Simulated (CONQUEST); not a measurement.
## KBr: 7 runs along one coordinate

System: KBr (Fm-3m, 4 atoms in the cell).
Method: Kohn-Sham DFT of a periodic cell, PBE, PseudoDojo NC PBE, no spin polarisation (CONQUEST 1.3).

The 7 runs differ only in the geometry, by an even scaling of the cell at fixed fractional positions. The structure derives from an entry of the Crystallography Open Database.

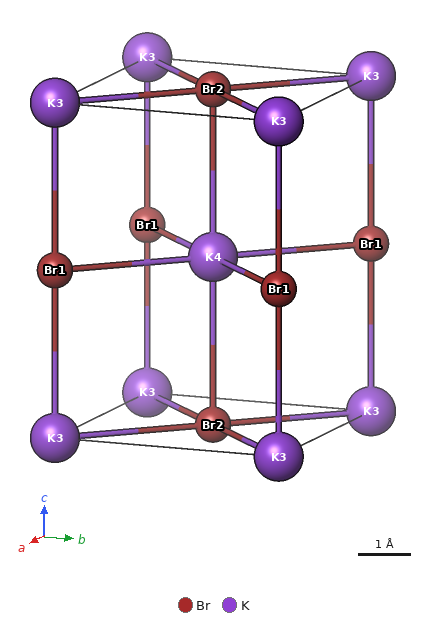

Figure 1. The structure of run 4 (ball-and-stick view of the cell of the calculation, seen slightly off an axis; atoms are numbered from 1 in the order of the input).

**Input of run 4**
```
IO.Title KBr
IO.Coordinates coords.dat
IO.FractionalAtomicCoords T
IO.Iprint 2
IO.Iprint_init 1
General.NumberOfSpecies 2
General.PseudopotentialType hamann
AtomMove.TypeOfRun static
AtomMove.FullStress T
Grid.PointsAlongX 48
Grid.PointsAlongY 48
Grid.PointsAlongZ 64
DM.SolutionMethod diagon
Diag.MPMesh T
Diag.GammaCentred T
Diag.MPMeshX 6
Diag.MPMeshY 6
Diag.MPMeshZ 4
Diag.kT 0.00183747
minE.SCTolerance 1e-6
SC.MaxIters 100
IO.AtomChargeOutput T
%block ChemicalSpeciesLabel
1 79.900 Br
2 39.100 K
%endblock
```

Command:
```bash
OMP_NUM_THREADS=1 Conquest
```

Lattice vectors (Å) and fractional positions of run 4:
```
   4.666905    0.000000    0.000000
   0.000000    4.666905    0.000000
   0.000000    0.000000    6.600000
Br  0.000000  0.000000  0.500000
Br  0.500000  0.500000  0.000000
K   0.000000  0.000000  0.000000
K   0.500000  0.500000  0.500000
```

Run 2 has the same physical settings and fractional positions; its lattice vectors (Å) are:
```
   4.603831    0.000000    0.000000
   0.000000    4.603831    0.000000
   0.000000    0.000000    6.510800
```

**Results, with one run withheld**

| run | volume per atom (Å³) | free energy per atom, from the lowest run given (meV) | pressure (GPa) | gap on the mesh (eV) |
| --- | --- | --- | --- | --- |
| 1 | 33.781 | 19.84 | 1.91 | 4.92 |
| 2 | 34.500 | ? | ? | ? |
| 3 | 35.218 | 7.02 | 0.98 | 4.76 |
| 4 | 35.937 | 3.55 | 0.63 | 4.69 |
| 5 | 36.656 | 1.18 | 0.39 | 4.62 |
| 6 | 37.374 | 0.00 | 0.09 | 4.55 |
| 7 | 38.093 | 0.71 | −0.38 | 4.48 |

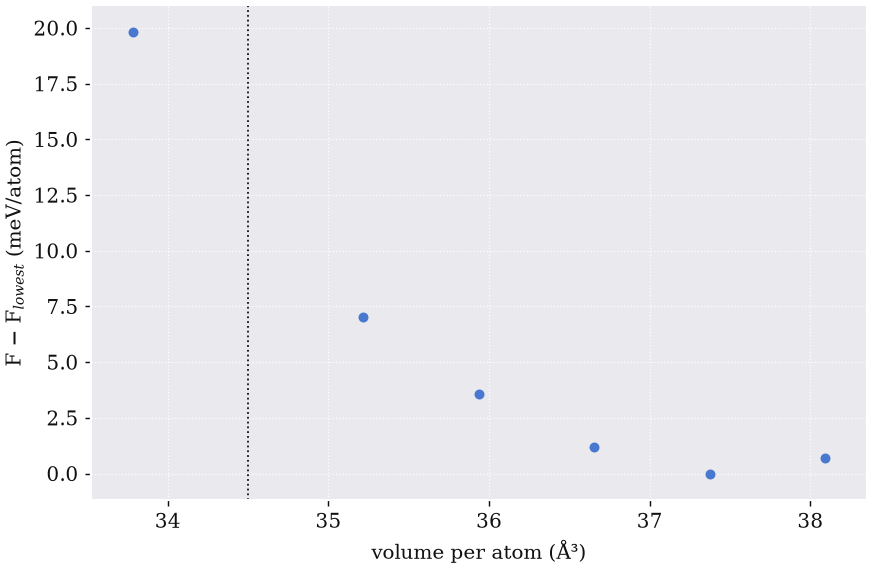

Figure 2. Free energy per atom of the runs given; the dotted line marks run 2.

Fit the runs given and predict run 2.

A cubic polynomial in V^(−2/3) (the Birch–Murnaghan form), fitted to the 6 runs given, misses them by at most 0.21 meV per atom. With x = V^(−2/3) − 0.09150 Å⁻², it reads F = 2.6176 + 2155.4 x + 4.7414e+05 x² − 2.4074e+06 x³ (meV per atom). At run 2 it gives 12.60 meV per atom, and the run itself gives 12.48. The slope of the fit gives a pressure −dF/dV of 1.40 GPa there, and the run prints 1.41 GPa. The fit has its minimum at 37.495 Å³ per atom, where V d²F/dV² gives 14.8 GPa: the bulk modulus at this level, since symmetry fixes the shape and the positions. The gap on the mesh goes, without turning, from 4.92 eV in run 1 to 4.48 eV in run 7; run 2 has 4.84 eV. These are gaps of this functional on this mesh, which can miss the band edges; they aren't the measured gap.

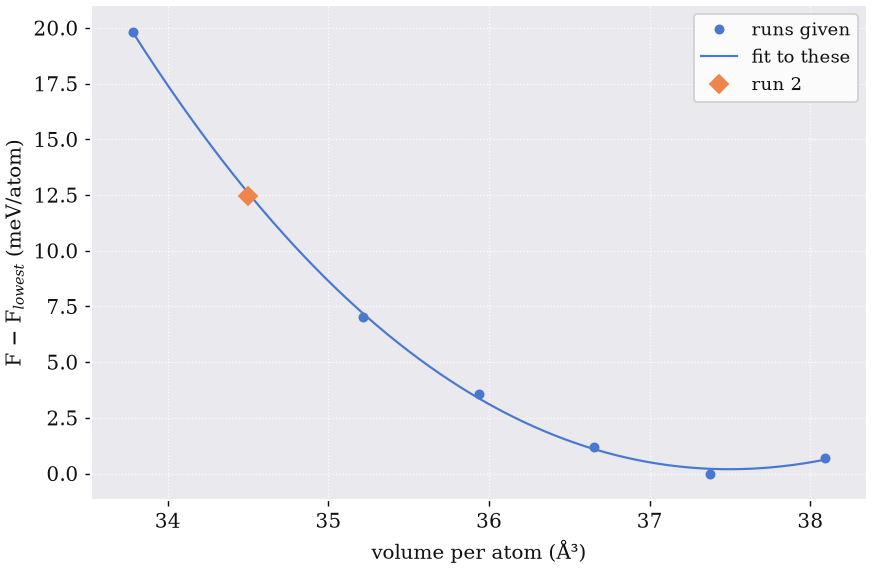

Figure 3. The fit and the withheld run.

**Some lines of the output (run 2)**
```
[...]
      Using Fermi-Dirac smearing
          DFT Total Energy                 :       -91.806666180811078 Ha
          DFT Total Energy                 :       -91.813866863343577 Ha
          DFT Total Energy                 :       -91.813951631763743 Ha
          DFT Total Energy                 :       -91.813957213704981 Ha
          DFT Total Energy                 :       -91.813957428145528 Ha
          DFT Total Energy                 :       -91.813957428051950 Ha
          DFT Total Energy                 :       -91.813957447814090 Ha
      |* DFT total energy        =       -91.813957447814090 Ha
    force: Average pressure:      1.41444941 GPa
```

Notes: Points of doubt noted for this run: small atomic basis. With a small basis of atomic orbitals these values can differ much from converged plane-wave results.

Cost: 7 timed runs behind this (PBE equation of state) took 90 s to 2.1 min of wall time each (median 1.7 min), on one thread of Intel Xeon Platinum 8259CL (Skylake/Cascade Lake). The hosts were shared, so the times are rough.
